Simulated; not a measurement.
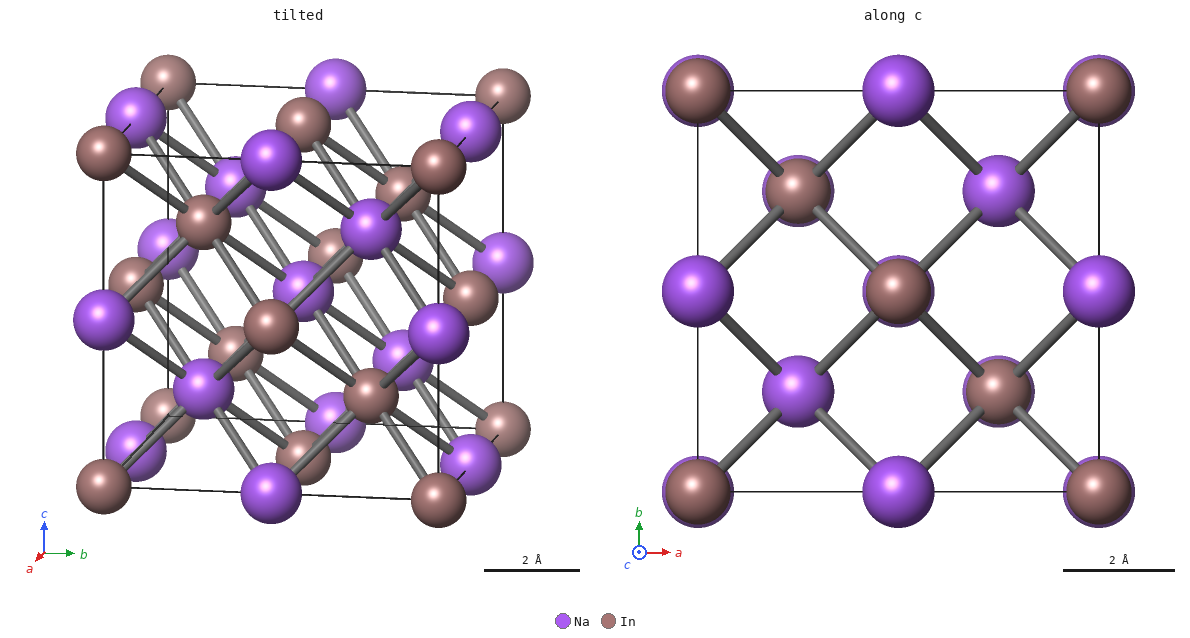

A ball-and-stick picture of a crystal structure, seen slightly off an axis and along the c axis. The wireframe shows the conventional unit cell.

The cell is given by a = 7.231 Å, b = 7.231 Å, c = 7.231 Å, α = 90.00°, β = 90.00°, γ = 90.00°.

Question: What is the formula unit?

Answer: NaIn. The cell holds 8 Na, 8 In, counting shared atoms by their share.

Question: Give the space group.

Answer: Fd-3m (No. 227), with Na on 8b and In on 8a.

Question: How is Na coordinated?

Answer: Each Na has four Na and four In in a cubic arrangement (about 3.1 Å to Na, 3.1 Å to In).

Question: What is the coordination of In?

Answer: Each In has four Na and four In in a cubic arrangement (about 3.1 Å to Na, 3.1 Å to In).

Question: Describe the bonded network.

Answer: The bonds build a three-dimensional framework.

The model was built from a structure as deposited in the Crystallography Open Database. The cell was then strained or its atoms displaced on purpose. It was run through an electronic-structure code as a DFT input.

Run time: the PBE single point behind this (4 atoms in its input) took 8.6 s on one thread of Arm Neoverse V1. The command was `dft run input.yaml --threads 1 --pin off --max-ram 2560MiB --backend cpu --events-out ev --progress --plain --runs-dir out`. The host was shared with other jobs. The program was a development build.
